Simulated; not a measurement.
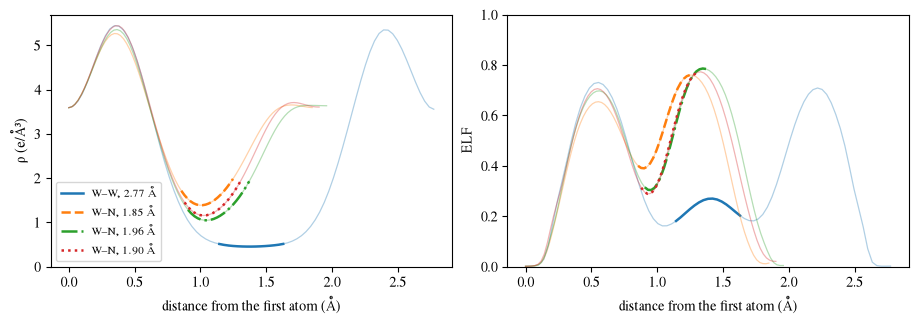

The picture shows: WN$_{2}$ (slab). Valence pseudo-density and ELF along straight lines between neighbouring atoms. Thin, pale parts lie inside the atomic spheres.

These are results of an electronic-structure code, DFT PBE, scalar-relativistic, plane waves, PAW, not measurements.

In a PAW calculation such maps are meaningful between the atoms, not at the nuclei.

**What can be read from the curves?**

W–W (2.77 Å): the density is about 0.45 e/Å³ at the midpoint; the ELF is about 0.25 at the midpoint (no shared electron pair shows on this line).
W–N (1.85 Å): the density is about 1.5 e/Å³ at the midpoint; the ELF peaks at about 0.75 in the valence shell of N, 0.6 Å from its nucleus, and drops to about 0.40 between the two atoms.
W–N (1.96 Å): the density is about 1.1 e/Å³ at the midpoint; the ELF peaks at about 0.80 in the valence shell of N, 0.6 Å from its nucleus, and drops to about 0.30 between the two atoms.
W–N (1.90 Å): the density is about 1.2 e/Å³ at the midpoint; the ELF peaks at about 0.75 in the valence shell of N, 0.6 Å from its nucleus, and drops to about 0.30 between the two atoms.

The PBE single point behind this (21 atoms in its input) took 7.3 min of wall time on 4 threads of Arm Neoverse V1, with a peak memory of 4.3 GiB. Command: `dft run input.yaml --threads 4 --pin off --max-ram 9216MiB --backend cpu --events-out ev --progress --plain --runs-dir out`. The host was shared, so the time is rough. The program was a development build.
